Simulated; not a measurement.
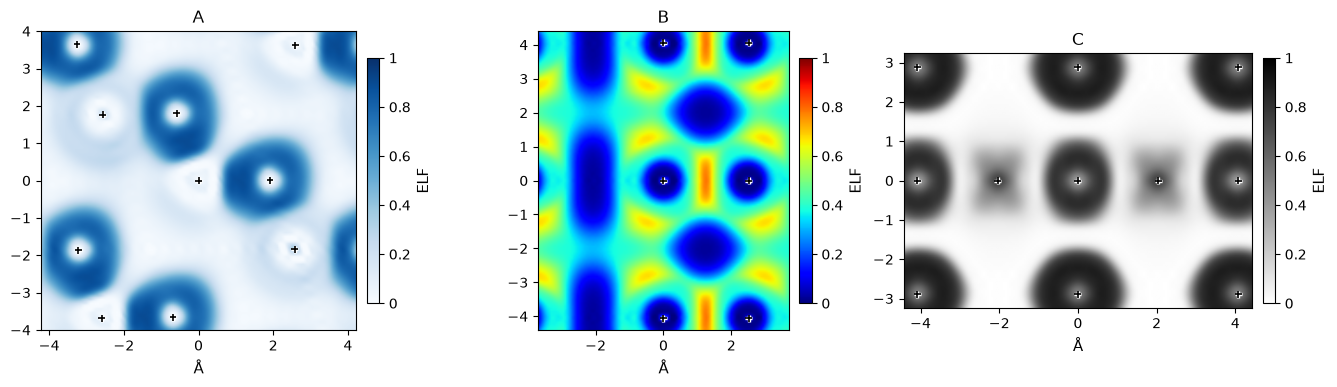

The ELF of 3 systems, each on a plane through atoms (crosses mark nuclei in the plane).

Computed with DFT PBE, scalar-relativistic, plane waves, PAW.

System 1: Ge, the (11̄0) plane of the conventional cell. Space group P6₃/mmc; a structure from a database of computed crystals, not necessarily the ambient phase.

```
CELL_PARAMETERS angstrom
4.05816 0.00000 0.00000
-2.02908 3.51447 0.00000
0.00000 0.00000 6.69253
ATOMIC_POSITIONS crystal
Ge 0.66667 0.33333 0.06279
Ge 0.33333 0.66667 0.56279
Ge 0.66667 0.33333 0.43721
Ge 0.33333 0.66667 0.93721
```

System 2: Al₈Ga₈N₁₅ (cell with a defect), the (010) plane of the calculation cell. The program warned that a starting moment wasn't kept; spin-polarised, but the moments vanished.

```
Al Ga N
1.0
     6.33655    0.00000   -4.46314
    -6.33655    0.00000   -4.46314
     0.00000    6.33655    4.46314
Al Ga N
8 8 15
Direct
  0.25069 0.50069 0.25648
  0.99420 0.24420 0.74352
  0.49924 0.24775 0.24854
  0.99775 0.74924 0.24854
  0.74922 0.50070 0.75146
  0.25070 0.99922 0.75146
  0.74969 0.99969 0.24759
  0.50209 0.75209 0.75241
  0.00722 0.01341 0.00000
  0.75022 0.74951 0.50056
  0.25010 0.74779 0.00000
  0.76341 0.25722 0.00000
  0.49951 0.00022 0.50056
  0.99895 0.49967 0.49944
  0.49779 0.50010 0.00000
  0.24967 0.24895 0.49944
  0.75292 0.00292 0.49769
  0.25930 0.00216 0.00000
  0.75216 0.50930 0.00000
  0.50589 0.25589 0.50000
  0.00589 0.75589 0.50000
  0.50510 0.75510 0.00000
  0.25522 0.50522 0.50231
  0.24146 0.73985 0.24861
  0.99285 0.49124 0.75139
  0.48985 0.49146 0.24861
  0.99458 0.99524 0.24892
  0.74566 0.74631 0.75108
  0.24124 0.24285 0.75139
  0.74524 0.24458 0.24892
  0.49631 0.99566 0.75108
```

System 3: KNiF₃, the (011) plane of the conventional cell. Space group Pm-3m; a structure from a database of computed crystals, not necessarily the ambient phase; spin-polarised.

### Match each panel to its system.

Panel A is system 2, Al₈Ga₈N₁₅: the plane holds Al, Ga and N. Al–N (1.90 Å): the ELF peaks at about 0.90 between the atoms; a polar covalent bond. Panel B is system 1, Ge: the plane holds Ge. Ge–Ge (2.51 Å): the ELF peaks at about 0.80 between the atoms. Panel C is system 3, KNiF₃: the plane holds K, Ni and F. Ni–F (2.04 Å): the ELF peaks at about 0.80 in the valence shell of F, 0.6 Å from its nucleus, and is about 0.10 at the midpoint; no localised pair shows between them.

Wall times: PBE cell relaxation (2 runs, 4 to 5 atoms), 22 to 57 s each on one thread; PBE relaxation (31 atoms), 64 s on 4 threads. They ran on various Arm Neoverse and Intel Xeon processors. Launch command of the longest: `dft run input.yaml --threads 4 --pin off --max-ram 6144MiB --backend cpu --events-out ev --progress --plain --runs-dir out`. Each time covers all that its run computed. The hosts were shared with other jobs. The program was a development build.
